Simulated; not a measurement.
Start from this file.

Space group I4/mmm (No. 139). a = 3.746 Å, b = 3.746 Å, c = 6.074 Å, α = 90.00°, β = 90.00°, γ = 90.00°
```json
{"atom": "Tl", "site": "2a", "symmetry": "4/mmm", "x": "0.0000", "y": "0.0000", "z": "0.0000"}
{"atom": "F", "site": "2b", "symmetry": "4/mmm", "x": "0.5000", "y": "0.5000", "z": "0.0000"}
```

### What does this file describe?

The solid is TlF. Space group I4/mmm (No. 139), lattice body-centred tetragonal. Cell content 2 Tl, 2 F; Z = 2. The coordination, counted out to bonding distance, is Tl 6 and F 6.

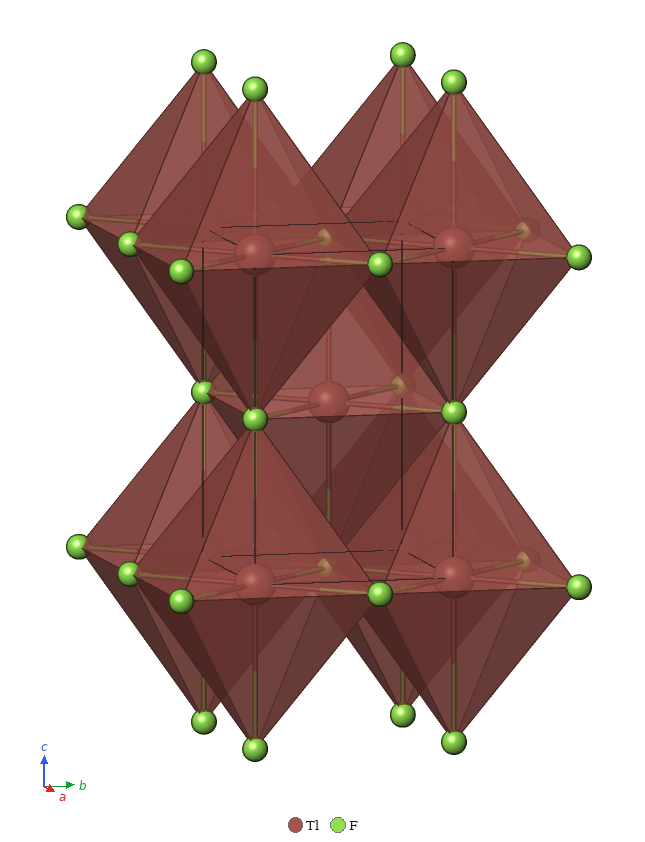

The crystal in a polyhedral representation, seen slightly off an axis. The frame is the conventional unit cell; atoms at its boundary are shown with their periodic copies. Some neighbours outside the box are added. Colours: thallium brown, fluorine green.

Provenance: a structure as deposited in the Crystallography Open Database. The cell was then strained or its atoms displaced on purpose. A calculation with the program used it as input.

Cost: the run behind this (2 atoms in its input) took 6.5 s (wall time) on one thread of Arm Neoverse V2, with a peak memory of 0.38 GiB. The command was `dft run input.yaml --threads 1 --pin off --max-ram 3072MiB --backend cpu --events-out ev --progress --plain --runs-dir out`. The host was shared, and the program was a development build.
